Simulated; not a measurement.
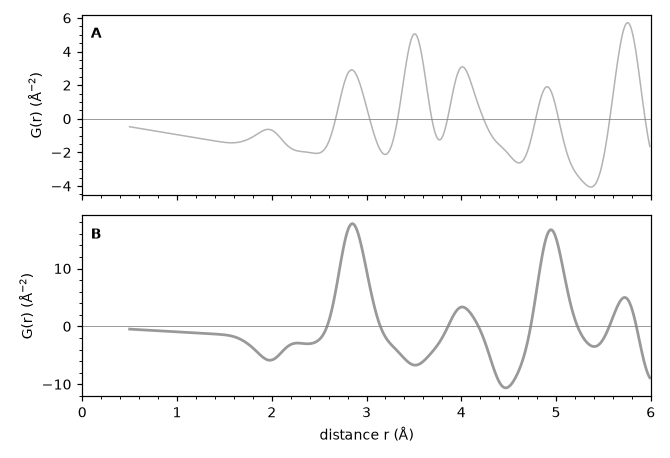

Two calculated pair distribution functions of the same structure of BaTiO3, one with X-ray weights (atomic numbers) and one with neutron weights (tabulated coherent scattering lengths, natural isotope mix where the element has one), both with peak width σ = 0.12 Å. Basis of the simulation: the geometry relaxed with DFT, PAW plane waves, pbe.

```yaml
crystal:
  lattice:
    - [3.98539, 0.00000, 0.00000]
    - [0.00000, 3.98539, 0.00000]
    - [0.00000, 0.00000, 4.20169]
  atoms:
    - { symbol: Ba, position: [0.00000, 0.00000, 0.98633] }
    - { symbol: Ti, position: [0.50000, 0.50000, 0.46910] }
    - { symbol: O, position: [0.50000, 0.50000, 0.03784] }
    - { symbol: O, position: [0.50000, 0.00000, 0.51737] }
    - { symbol: O, position: [0.00000, 0.50000, 0.51737] }
```

Q: Tell the X-ray curve from the neutron curve.

A: Curve B is the neutron PDF and A the X-ray PDF. The weight that changes most is that of O–O (first at 2.82–2.83 Å): 0.06 for X-rays, 0.84 for neutrons. The scattering length of Ti is negative, so pairs with the other elements point downwards in the neutron curve.

Q: Give the weight with which each partial g(r) enters the total (Faber–Ziman weights, summing to 1).

A:
| pair | X-ray | neutron |
| --- | --- | --- |
| Ba–Ba | 0.30 | 0.07 |
| Ba–Ti | 0.24 | -0.10 |
| Ba–O | 0.26 | 0.49 |
| Ti–Ti | 0.05 | 0.03 |
| Ti–O | 0.10 | -0.33 |
| O–O | 0.06 | 0.84 |

Scattering lengths used: Ba 5.07 fm, Ti -3.44 fm, O 5.80 fm.

Timing: the run behind this (10 atoms in its input) took 3.6 min of wall time on 2 threads of Arm Neoverse V1, with a peak memory of 0.48 GiB. The command was `dft run input.yaml --threads 2 --pin off --max-ram 3584MiB --backend cpu --events-out ev --progress --plain --runs-dir out`. The host was shared with other jobs. The program was a development build.
